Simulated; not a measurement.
# Single-point calculation, with input and output: Ga15PbO24 (charge −4) (part 1 of 2)

The run: single-point calculation of Ga15PbO24 (defect cell, 40 atoms in the cell, total charge −4). Method and program: DFT, PBEsol, plane waves, PAW, spin-polarised.

The structure derives from a Materials Project entry. Some settings of this run were made unusual or wrong on purpose.

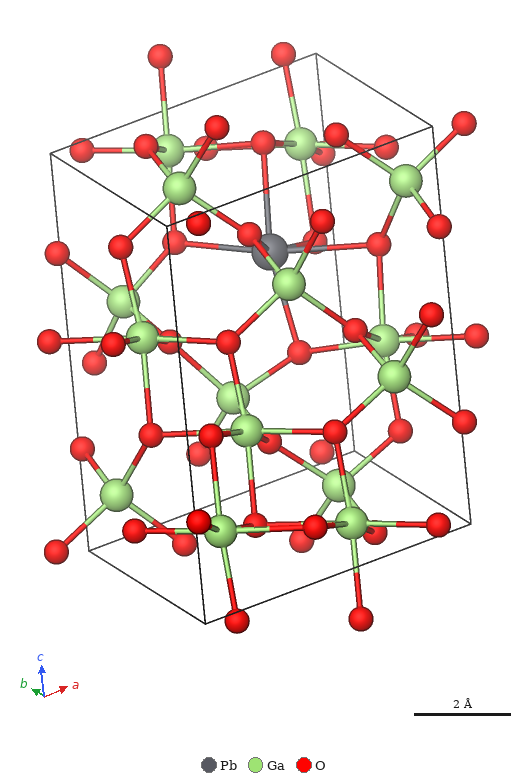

**Figure 1.** The input geometry (ball-and-stick view of the cell of the calculation, seen slightly off an axis; bonded neighbours outside the cell are drawn too). An atom can appear more than once, as a periodic image.

## Input
```yaml
crystal:
  lattice:
    - [-4.758272212, -1.5236597458, -5.647789082]
    - [-6.1387136056, 4.5709792375, -0.0036362686]
    - [1.3804413936, 6.0946389833, -5.6441528134]
  atoms:
    - { symbol: Pb, position: [0.6336291797, 0.6735412099, 0.6527842553], spin: 0.143 }
    - { symbol: Ga, position: [0.9100314387, 0.4117253362, 0.4079559608] }
    - { symbol: Ga, position: [0.1535407904, 0.1635668826, 0.1644451092] }
    - { symbol: Ga, position: [0.3956185431, 0.9181949256, 0.9222102334] }
    - { symbol: Ga, position: [0.6011373162, 0.0851306432, 0.0868553193] }
    - { symbol: Ga, position: [0.8474712407, 0.8344354586, 0.8408898173] }
    - { symbol: Ga, position: [0.1045712829, 0.5841178564, 0.5863534196] }
    - { symbol: Ga, position: [0.350432202, 0.3299397137, 0.3370777474] }
    - { symbol: Ga, position: [0.4636377077, 0.7128697312, 0.3212763401] }
    - { symbol: Ga, position: [0.7178124746, 0.4640783547, 0.0826212426] }
    - { symbol: Ga, position: [0.9694379473, 0.2138533684, 0.831490637] }
    - { symbol: Ga, position: [0.2023982536, 0.9730202908, 0.5809873192] }
    - { symbol: Ga, position: [0.7902849819, 0.041566136, 0.4157393109] }
    - { symbol: Ga, position: [0.0340545754, 0.7831899343, 0.1716254652] }
    - { symbol: Ga, position: [0.2685437393, 0.5264166345, 0.9314137457] }
    - { symbol: Ga, position: [0.5296609071, 0.2675375133, 0.6722417801] }
    - { symbol: O, position: [0.4817362395, 0.4643811279, 0.7732662937], spin: 0.143 }
    - { symbol: O, position: [0.7463516723, 0.2484030872, 0.5051512537] }
    - { symbol: O, position: [0.0076293221, 0.988462717, 0.2568447971] }
    - { symbol: O, position: [0.2468361987, 0.741123997, 0.0030889761] }
    - { symbol: O, position: [0.751558763, 0.2602727008, 0.9932051549] }
    - { symbol: O, position: [0.9932323639, 0.008946424, 0.7480615465] }
    - { symbol: O, position: [0.2687405098, 0.7506019634, 0.5040462668] }
    - { symbol: O, position: [0.4971808345, 0.5037510329, 0.2408632396] }
    - { symbol: O, position: [0.4081880728, 0.9370295782, 0.1525020576] }
    - { symbol: O, position: [0.6550040344, 0.6933165379, 0.9180779601], spin: 0.143 }
    - { symbol: O, position: [0.9311898448, 0.4215259619, 0.6430658163], spin: 0.143 }
    - { symbol: O, position: [0.1595013584, 0.1837191109, 0.3990362854] }
    - { symbol: O, position: [0.8608293829, 0.8250266574, 0.5934338622], spin: 0.143 }
    - { symbol: O, position: [0.0939337855, 0.565168431, 0.3473450658] }
    - { symbol: O, position: [0.3397340807, 0.3094798521, 0.1061017773] }
    - { symbol: O, position: [0.5905386669, 0.0589988436, 0.8532863774] }
    - { symbol: O, position: [0.0615608242, 0.5947952877, 0.8229147143] }
    - { symbol: O, position: [0.3222704836, 0.3514527141, 0.5629565304] }
    - { symbol: O, position: [0.575384686, 0.0937313325, 0.3212147713] }
    - { symbol: O, position: [0.8236179781, 0.8544129381, 0.068551301] }
    - { symbol: O, position: [0.1786953781, 0.1568535064, 0.9335833006] }
    - { symbol: O, position: [0.4010200365, 0.9512542309, 0.6837285758], spin: 0.143 }
    - { symbol: O, position: [0.698107602, 0.6548930844, 0.3868062712], spin: 0.143 }
    - { symbol: O, position: [0.9348953008, 0.3992148934, 0.1769001016] }
  host:
    lattice:
      - [6.1387136056, -1.5236597458, 0.0036362686]
      - [6.1387136056, 1.5236597458, 0.0036362686]
      - [-1.3804413936, 0.0, 5.6441528134]
    atoms:
      - { symbol: Ga, position: [0.3412681378, 0.3412681378, 0.6854239181] }
      - { symbol: Ga, position: [0.6587318622, 0.6587318622, 0.3145760819] }
      - { symbol: Ga, position: [0.9094817609, 0.9094817609, 0.2046052577] }
      - { symbol: Ga, position: [0.0905182391, 0.0905182391, 0.7953947423] }
      - { symbol: O, position: [0.5037661201, 0.5037661201, 0.7440673647] }
      - { symbol: O, position: [0.4962338799, 0.4962338799, 0.2559326353] }
      - { symbol: O, position: [0.826778932, 0.826778932, 0.4372302488] }
      - { symbol: O, position: [0.173221068, 0.173221068, 0.5627697512] }
      - { symbol: O, position: [0.1652737762, 0.1652737762, 0.1095892123] }
      - { symbol: O, position: [0.8347262238, 0.8347262238, 0.8904107877] }
basis:
  ecutwfc: 420
  xc_grid: 2
kpoints:
  mp_grid: { grid: [2, 2, 2], shift: [0.5, 0.5, 0.5] }
hamiltonian:
  xc: pbesol
scf:
  occupations: { method: gaussian, width: 0.02 }
  lower_state_search: "off"
  max_iter: 60
output:
  forces: true
  eigenvalues: true
magnetization:
  spin_polarized: true
total_charge: -4
```

Machine: 8 threads of Arm Neoverse V2, 24 GiB of memory available, shared host.

Command:
```bash
dft run input.yaml --threads 8 --pin off --max-ram 16384MiB --backend cpu --events-out ev --progress --plain --runs-dir out
```

## Log
```
Engine: dft, aarch64-unknown-linux-gnu
Pseudopotentials: kind: paw
Pseudopotential: Pb, paw, valence charge 14, recommended cutoff 420 eV (normal), Pb.paw
Pseudopotential: Ga, paw, valence charge 13, recommended cutoff 420 eV (normal), Ga.paw
Pseudopotential: O, paw, valence charge 6, recommended cutoff 420 eV (normal), O.paw
Functional definition: PBEsol
  exchange = pbesol_x
  correlation = pbesol_c
Crystal: 40 atoms, lattice volume = 422.393 Å³
Basis set: ecut = 420 eV, 8239 PW (Γ), exchange–correlation on 108×108×120 points (8 copies of the dense FFT grid, shifted against one another)
Bands: 220, of which v1, the nominal top of the filled ones, is band 179 counted from 1 (178 counted from 0)
Symmetry: 1 space group operations
Space group: P1 (ITA 1), of the structure as read, at distance tolerance 7.5e-5 Å
Magnetic group: BNS 1.1 (UNI 1), of the structure as read, at distance tolerance 7.5e-5 Å
k-points: 4 of 8 (time reversal used)
Non-local potential: Pb, projectors of the file, l = 0: 2, l = 1: 2, l = 2: 2, l = 3: 2
Non-local potential: Ga, projectors of the file, l = 0: 2, l = 1: 2, l = 2: 3, l = 3: 1
Non-local potential: O, projectors of the file, l = 0: 2, l = 1: 2, l = 2: 1
PAW form: soft (Blöchl's): semilocal exchange-correlation on the pseudo side does not see the compensation charge
PAW frozen core: Pb, regenerated for the run's functional, and the local potential with it (the file was generated under x = pbe(κ = 0.804, μ = 0.2195149727645171), c = pbe(β = 0.06672455060314922))
PAW frozen core: Ga, regenerated for the run's functional, and the local potential with it (the file was generated under x = pbe(κ = 0.804, μ = 0.2195149727645171), c = pbe(β = 0.06672455060314922))
PAW frozen core: O, regenerated for the run's functional, and the local potential with it (the file was generated under x = pbe(κ = 0.804, μ = 0.2195149727645171), c = pbe(β = 0.06672455060314922))
PAW one-centre angular grid: Pb, 590 points (default); XC on 64 Gauss nodes
PAW one-centre angular grid: Ga, 590 points (default); XC on 64 Gauss nodes
PAW one-centre angular grid: O, 110 points (default); XC on 64 Gauss nodes
Initial density: superposition of atomic densities (chi_scale 0.1, normalization cell, long waves kept (reshape's long-wave potential 0.12 eV rms))
Starting moments: Σ|m| = 1.001 μB on 7 of 40 sites
Initial wavefunctions: pseudopotential atomic-orbital guess
Functional: x = pbesol(κ = 0.804, μ = 0.12345679012345678), c = pbesol(β = 0.046)
iter 1 solved again at ethr=2.58e-3 eV; its pass at ethr=3.10e-3 eV (dr2=9.22e0 eV) is discarded
SCF iter   1: F=—  HF=-81326.658553 eV  |F-HF|=—  |Δ(HF+E_count)|=         —  Δρ=3.36e-2 (↑3.23e-2 ↓3.36e-2)  dr2=9.22e0  dr2_m=7.98e-2  M=0.245 μB ∫|m|=0.321 μB  β_m=0.30  ethr=2.58e-3  ⟨swp⟩=2.0  Hψ=8384  notcnv=0
preconditioner: auto → Kerker (q_TF=auto, 2.653 Å⁻¹)  [metal: Δε(μ)=0.029 eV  Ē_g=18.133 eV  σ=0.020 eV  W_gap=0.49  n_scr=130 (ndim 8)  ℏωp=34.1 eV  f_vac=0.000  D(μ)=18.67/eV (n_scr^D=164)]
spin=Collinear: Kerker preconditioning applied to the charge; magnetization (m = ρ↑ − ρ↓) channel mixes plain (no charge-response kernel on spin).
SCF iter   2: F=—  HF=-81326.246723 eV  |F-HF|=—  |Δ(HF+E_count)|=   4.12e-1  Δρ=2.39e-2 (↑2.33e-2 ↓2.39e-2)  dr2=4.69e0  dr2_m=4.47e-2  M=0.194 μB ∫|m|=0.257 μB  β_m=0.30  ethr=2.58e-3  ⟨swp⟩=2.0  Hψ=2074  notcnv=0
SCF iter   3: F=—  HF=-81325.796048 eV  |F-HF|=—  |Δ(HF+E_count)|=   4.51e-1  Δρ=8.16e-3 (↑8.16e-3 ↓6.97e-3)  dr2=4.58e-1  dr2_m=2.52e-2  M=0.149 μB ∫|m|=0.203 μB  β_m=0.30  ethr=1.32e-3  ⟨swp⟩=3.0  Hψ=3512  notcnv=0
SCF iter   4: F=—  HF=-81325.691069 eV  |F-HF|=—  |Δ(HF+E_count)|=   1.05e-1  Δρ=3.21e-3 (↑2.88e-3 ↓3.21e-3)  dr2=7.35e-2  dr2_m=1.40e-2  M=0.154 μB ∫|m|=0.195 μB  β_m=0.30  ethr=1.28e-4  ⟨swp⟩=3.0  Hψ=3365  notcnv=0  defer=278
SCF iter   5: F=—  HF=-81325.707115 eV  |F-HF|=—  |Δ(HF+E_count)|=   1.60e-2  Δρ=2.57e-3 (↑2.38e-3 ↓2.57e-3)  dr2=4.61e-2  dr2_m=8.07e-3  M=0.140 μB ∫|m|=0.173 μB  β_m=0.30  ethr=2.06e-5  ⟨swp⟩=3.1  Hψ=2732  notcnv=0  defer=278
SCF iter   6: F=—  HF=-81325.730527 eV  |F-HF|=—  |Δ(HF+E_count)|=   2.34e-2  Δρ=1.33e-3 (↑1.24e-3 ↓1.33e-3)  dr2=1.06e-2  dr2_m=4.63e-3  M=0.133 μB ∫|m|=0.159 μB  β_m=0.30  ethr=1.29e-5  ⟨swp⟩=2.0  Hψ=2732  notcnv=0  defer=278
SCF iter   7: F=—  HF=-81325.728113 eV  |F-HF|=—  |Δ(HF+E_count)|=   2.41e-3  Δρ=9.43e-4 (↑9.43e-4 ↓8.92e-4)  dr2=2.31e-3  dr2_m=2.71e-3  M=0.125 μB ∫|m|=0.147 μB  β_m=0.30  ethr=2.96e-6  ⟨swp⟩=2.0  Hψ=2714  notcnv=0  defer=278
Mixer restart at iter 7: flushing history
spin-set hold released at iteration 7 (site moments contracting): the magnetisation degrees of freedom join the quasi-Newton model from the next iteration; the mixer history was flushed
SCF iter   8: F=—  HF=-81325.729844 eV  |F-HF|=—  |Δ(HF+E_count)|=   1.73e-3  Δρ=7.18e-4 (↑7.18e-4 ↓6.92e-4)  dr2=1.76e-3  dr2_m=1.60e-3  M=0.116 μB ∫|m|=0.134 μB  β_m=0.65  ethr=6.47e-7  ⟨swp⟩=1.6  Hψ=1488  notcnv=0  defer=278
SCF iter   9: F=—  HF=-81325.731854 eV  |F-HF|=—  |Δ(HF+E_count)|=   2.01e-3  Δρ=1.23e-4 (↑1.23e-4 ↓1.11e-4)  dr2=4.44e-4  dr2_m=2.19e-5  M=0.077 μB ∫|m|=0.084 μB  β_m=0.74  ethr=4.93e-7  ⟨swp⟩=2.0  Hψ=2784  notcnv=0  defer=278
SCF iter  10: F=—  HF=-81325.731830 eV  |F-HF|=—  |Δ(HF+E_count)|=   2.44e-5  Δρ=7.98e-5 (↑5.34e-5 ↓7.98e-5)  dr2=2.05e-4  dr2_m=7.91e-6  M=0.063 μB ∫|m|=0.068 μB  β_m=0.76  ethr=1.24e-7  ⟨swp⟩=2.0  Hψ=2679  notcnv=0  defer=278
SCF iter  11: F=—  HF=-81325.731802 eV  |F-HF|=—  |Δ(HF+E_count)|=   2.80e-5  Δρ=3.76e-5 (↑3.76e-5 ↓3.73e-5)  dr2=4.26e-5  dr2_m=3.44e-6  M=0.042 μB ∫|m|=0.046 μB  β_m=0.88  ethr=5.74e-8  ⟨swp⟩=2.0  Hψ=2680  notcnv=0  defer=278
SCF iter  12: F=—  HF=-81325.732272 eV  |F-HF|=—  |Δ(HF+E_count)|=   4.71e-4  Δρ=2.63e-5 (↑2.28e-5 ↓2.63e-5)  dr2=8.24e-6  dr2_m=1.16e-6  M=0.027 μB ∫|m|=0.029 μB  β_m=0.88  ethr=1.19e-8  ⟨swp⟩=2.0  Hψ=2820  notcnv=0  defer=278
SCF iter  13: F=—  HF=-81325.732274 eV  |F-HF|=—  |Δ(HF+E_count)|=   1.34e-6  Δρ=1.67e-5 (↑1.67e-5 ↓1.54e-5)  dr2=2.12e-6  dr2_m=5.24e-7  M=0.019 μB ∫|m|=0.020 μB  β_m=0.91  ethr=2.31e-9  ⟨swp⟩=2.9  Hψ=2922  notcnv=0  defer=278
SCF iter  14: F=—  HF=-81325.732275 eV  |F-HF|=—  |Δ(HF+E_count)|=   9.29e-7  Δρ=1.03e-5 (↑1.03e-5 ↓9.74e-6)  dr2=6.94e-7  dr2_m=3.03e-7  M=0.014 μB ∫|m|=0.015 μB  β_m=0.95  ethr=5.95e-10  ⟨swp⟩=2.9  Hψ=2953  notcnv=0  defer=278
SCF iter  15: F=—  HF=-81325.732275 eV  |F-HF|=—  |Δ(HF+E_count)|=   8.48e-7  Δρ=7.67e-6 (↑7.67e-6 ↓5.97e-6)  dr2=2.69e-7  dr2_m=1.31e-7  M=0.009 μB ∫|m|=0.010 μB  β_m=0.98  ethr=1.94e-10  ⟨swp⟩=2.2  Hψ=2914  notcnv=0  defer=278
SCF iter  16: F=—  HF=-81325.732276 eV  |F-HF|=—  |Δ(HF+E_count)|=   4.04e-7  Δρ=4.86e-6 (↑4.16e-6 ↓4.86e-6)  dr2=1.42e-7  dr2_m=4.64e-8  M=0.005 μB ∫|m|=0.006 μB  β_m=0.92  ethr=7.54e-11  ⟨swp⟩=2.1  Hψ=2913  notcnv=0  defer=278
iter 17 did not close the SCF: its close was put off for a magnetic moment that had not settled (scf_convergence_deferred on its scf_iter line)
SCF iter  17: F=-81325.732276 eV  HF=-81325.732276 eV  |F-HF|=2.71e-8  |Δ(HF+E_count)|=   8.62e-8  Δρ=2.42e-6 (↑1.77e-6 ↓2.42e-6)  dr2=3.65e-8  dr2_m=1.16e-8  M=0.003 μB ∫|m|=0.003 μB  β_m=0.96  ethr=2.80e-11  ⟨swp⟩=11.1  Hψ=9591  notcnv=0
iter 18 did not close the SCF: its close was put off for a magnetic moment that had not settled (scf_convergence_deferred on its scf_iter line)
SCF iter  18: F=-81325.732276 eV  HF=-81325.732276 eV  |F-HF|=1.55e-8  |Δ(HF+E_count)|=   2.06e-8  Δρ=1.70e-6 (↑1.70e-6 ↓1.15e-6)  dr2=1.76e-8  dr2_m=5.00e-9  M=0.002 μB ∫|m|=0.002 μB  β_m=0.93  ethr=1.02e-11  ⟨swp⟩=2.0  Hψ=5016  notcnv=0
iter 19 did not close the SCF: its close was put off for a magnetic moment that had not settled (scf_convergence_deferred on its scf_iter line)
SCF iter  19: F=-81325.732276 eV  HF=-81325.732276 eV  |F-HF|=4.85e-9  |Δ(HF+E_count)|=   1.20e-8  Δρ=7.07e-7 (↑7.07e-7 ↓6.83e-7)  dr2=7.43e-9  dr2_m=1.30e-9  M=0.001 μB ∫|m|=0.001 μB  β_m=0.96  ethr=4.92e-12  ⟨swp⟩=1.4  Hψ=4707  notcnv=0
SCF iter  20: F=-81325.732276 eV  HF=-81325.732276 eV  |F-HF|=3.04e-9  |Δ(HF+E_count)|=   4.16e-9  Δρ=5.26e-7 (↑3.73e-7 ↓5.26e-7)  dr2=2.91e-9  dr2_m=2.43e-10  M=0.000 μB ∫|m|=0.000 μB  ethr=2.08e-12  ⟨swp⟩=1.8  Hψ=4712  notcnv=0
WARN: the starting moments were not kept: the SCF closed with an absolute magnetisation of 4.2e-4 μB, where they sum to 1.001 μB in size (7 sites). That is at most 0.1 of that sum. Measured as dr2_m measures the in/out step, that magnetisation stands 4.9e-9 eV from none, at or under the dr2_threshold of 1.0e-7 eV: it is no larger than a step whose dr2_m would equal this threshold. The system may hold no moment; this SCF shows only that its start led to no more than that. To try another start: raise the starting moments (crystal.atoms[].spin, magnetization.per_species, magnetization.initial_magnetization, or on a non-collinear deck that types none of these the spinor_matrix: blocks that start its atoms; where the total moment is fixed, keep their sum and leave initial_magnetization as it is; typed ones take the place of any that the run laid by itself, positive ones on a crystal's lanthanoids without a Hubbard term where scf.initial_density.shell_occupations: [] is typed) or, if the notice of its spin-set hold's release reads "site moments contracting" or "site moments show no strong build", lengthen the hold (scf.mixing.spin_hold: { on: { confirm: 4 } }). Each may lead to a state that holds a moment. A second SCF, from the converged charge density, with the starting moments and any scf.initial_density.shell_occupations laid on it anew, would have followed, and was not run: the deck does not ask for one (magnetization.retry_lost_moments is false, the default). To let it run, set magnetization.retry_lost_moments: true and run the deck again, where that key's refused combinations let it; where memory then withholds it, that run's warning says so.
SCF 1 converged in 20 iterations: F = -81325.732276 eV  dr2 = 2.91e-9
  greatest PAW one-centre occupation: 0.998 electrons in one spin orbital (limit 2), on the Ga atom at site 2 (counted from 0), in its partial waves of l = 2
```

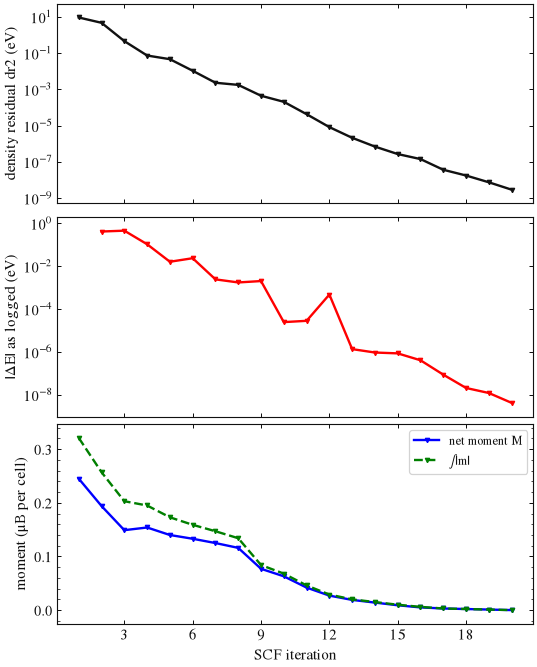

**Figure 2.** Convergence of the self-consistent field: density residual dr2, size of the energy change and magnetic moment against the SCF iteration. The residual falls at every step. The net moment goes from 0.2 to 0.0 μB per cell, and ∫|m| falls to zero.

```
SCF converged after 20 iterations
Magnetization: 0.0004 μB (178.5002 up, 178.4998 down)
Absolute magnetization: 0.0004 μB (∫|ρ↑−ρ↓|, with the PAW one-centre terms)
Spin contamination: 0.0000 ħ² per cell (⟨S²⟩ above its minimum at these occupations)
Per-site moments (μB) at R_I (Å): [(1.7977184500473267e-6, 0.8994103746091802), (1.5185788498831316e-6, 0.7932818263835061), (3.148233628818201e-7, 0.7917727196711473), (2.224179502788983e-6, 0.7979617629118438), (3.343760241702286e-6, 0.7938815388419467), (2.4050986116378575e-6, 0.7906082614237666), (4.3711035486057125e-6, 0.793145903653648), (2.294291188497897e-6, 0.7878341938173697), (3.997368434766405e-6, 0.7536384605384199), (3.7680932020273648e-6, 0.7547412830732835), (1.7321457347129264e-6, 0.7546382228083414), (1.7814951727706893e-6, 0.7517257245739798), (3.8131654843654442e-6, 0.7548011638130698), (3.123547439500792e-6, 0.7506115141189075), (3.835260341635273e-6, 0.7487301698922447), (3.7503615783999388e-6, 0.7493814982351874), (4.039834797162876e-6, 0.7487301698922447), (7.603806432827982e-6, 0.7572331011208937), (6.075954015179147e-6, 0.7548011638130698), (7.4846289964827334e-6, 0.7627927323156263), (5.200536257039642e-6, 0.7571458401457929), (3.1355029496511175e-6, 0.7517257245739798), (6.113466585635596e-6, 0.7617915350065306), (4.255095569890849e-6, 0.7536384605384199), (7.881174699297522e-6, 0.7624106152281457), (6.9383961751864384e-6, 0.7660133355853488), (6.619750045785809e-6, 0.7701228686674265), (5.864100979100329e-6, 0.7619936859294982), (6.921921397522998e-6, 0.7713497169847849), (7.279258447275621e-6, 0.7658154232982372), (6.977198256069303e-6, 0.7660455975060358), (5.912875981287486e-6, 0.7611588437143806), (7.914338888616744e-6, 0.7545545149797738), (7.53342463528939e-6, 0.7493814982351874), (8.291589939652168e-6, 0.7582856797979208), (6.904507270452003e-6, 0.7506115141189075), (5.515827720863374e-6, 0.7546382228083414), (7.479362154643794e-6, 0.7599424834683123), (9.454486482901158e-6, 0.7569012952051178), (7.852754149050134e-6, 0.7547412830732835)]
Free energy (F): -81325.732276 eV
Harris-Foulkes:  -81325.732276 eV  (|F-HF|=3.04e-9)
Internal energy: -81325.728632 eV  (E = F + TS)
E sigma→0 (E₀):  -81325.730454 eV
Entropy (-TS):   -0.003644 eV (-0.091 meV/atom)
Fermi energy:    13.409877 eV
--- Per-component energies (eV) ---
  E_band       = -257.531117
  E_kinetic    = 6344.610040
  E_local      = -35407.937737  (includes V_loc(G=0)·N_el)
  E_nonlocal   = 8024.155815
  E_hartree    = 15817.823668
  E_xc         = -3036.848853
  E_vxc        = -3306.765843  (∫ρ·V_xc dr)
  E_paw        = -43269.483373  (= ΣΔE_a)
  E_vpaw       = -7547.294452  (= ΣTr[D̂ρ^β])
  E_aug_tail   = 0.056906  (compensation charges beyond the density's cutoff)
  E_ewald      = -29811.958791
  E_core_change = 13.853694  (= ΣΔE_core)
  E_smearing   = -0.003644  (= −TS)
  E_closure    = 0.000000  (closes the sum)
  E_deformation_potential = -69.957646  (in the stress; not in F)
  Σ components = -81325.732276   (vs F -81325.732276, Δ=0.00e0)
```

The run behind this (40 atoms in its input) needed 37 s of wall time on 8 threads of Arm Neoverse V2. The machine was shared, and the program was a development build.
